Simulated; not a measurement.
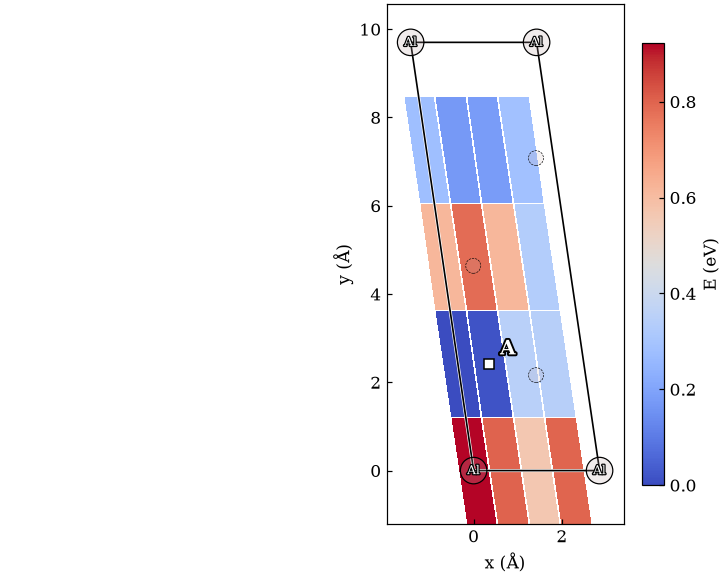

Si on an Al(101) slab cut from the P6_3/mmc phase, its upper half relaxed before the scan (9 atoms of substrate and one adsorbate in a 1 × 1 cell). 
- Si is moved over the surface cell; relaxed at each place: the height of the adsorbate's atoms; substrate rigid; the origin of the map has the adsorbate above Al9.
- Places are given modulo a cell vector. The map is drawn in real space over the plane of the surface.
- Grid: 4 × 4 points.
- All energies are given in eV relative to the lowest grid point.
- The relaxed height changes by up to 1.5 Å between neighbouring points. With one adsorbate in each 1 × 1 cell, its nearest image is 2.9 Å away, so neighbouring adsorbates interact.
- Computed with DFT PBE, scalar-relativistic, plane waves, PAW. Settings: cutoff 420 eV, k-mesh 9×3×1, gaussian smearing 0.1 eV, no spin polarisation.

The picture shows one coloured cell a grid point, labelled circles for the atoms of the top layer and small ones for the second layer, the outline of one cell of the plane, the point A.

Question: Which way does the force act at A, and how strong is it?

Answer: A, at (1/4, 1/4) of the cell vectors, is not a stationary point. The computed force is 0.52 eV/Å in the plane, pointing left in the picture (components −0.49 and 0.17 eV/Å).

PAW datasets: the set soft_1.

The run behind this (10 atoms in its input) took 15 min of wall time on one thread of Arm Neoverse V2. Command: `dft run input.yaml --threads 1 --pin off --max-ram 3072MiB --backend cpu --events-out ev --progress --plain --runs-dir out`. The host was shared with other jobs. The program was a development build.
